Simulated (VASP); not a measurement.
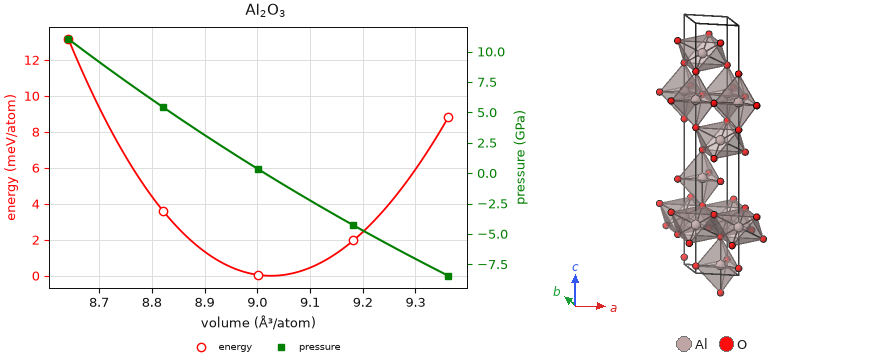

The figure shows the energy and pressure against volume for Al₂O₃, space group R3m (No. 160). The conventional cell is drawn beside the plot.

Cell as given: a = 6.026 Å, b = 6.026 Å, c = 6.026 Å, α = 28.84°, β = 28.84°, γ = 28.84°; 5 atoms.

Method: plane-wave DFT, no spin polarisation; energies at scaled volumes of the given cell, shape and fractions fixed, counted from the fit's minimum, third-order Birch-Murnaghan fit (VASP 6.6.1). Level: r2SCAN.

k mesh 8×8×8; occupations Gaussian; smearing width 0.02 eV; potentials VASP PAW PBE potentials, recommended; wave cutoff 520 eV.

**Give the fitted equation-of-state parameters.**

A third-order Birch–Murnaghan fit gives V0 = 9.03 Å³/atom, B0 = 240 GPa and B′ = 4.1.

**What does the pressure do across the range?**

It falls from 11.03 GPa at volume 8.6420 Å³/atom to −8.44 GPa at 9.3622 Å³/atom, and changes sign near 9.01 Å³/atom.

Limits of the calculation: the atomic fractions, and in a volume scan the shape, are frozen while scaling, which makes layered, chain and framework solids too stiff.

The computed values:

```tsv
volume (Å³/atom)	energy (meV/atom)	pressure (GPa)
8.6420	13.16	11.03
8.8220	3.59	5.41
9.0021	0.04	0.32
9.1821	1.97	-4.28
9.3622	8.81	-8.44
```

Time and hardware: 6 timed runs behind this (r2SCAN equation of state; inputs of 5 atoms) took 3.1 to 16 min of wall time each (median 3.3 min), on 2 MPI ranks of Intel Xeon 6975P-C (Granite Rapids). Launch command: `mpirun -np 2 vasp_std > vasp.out`. The hosts were shared with other jobs.
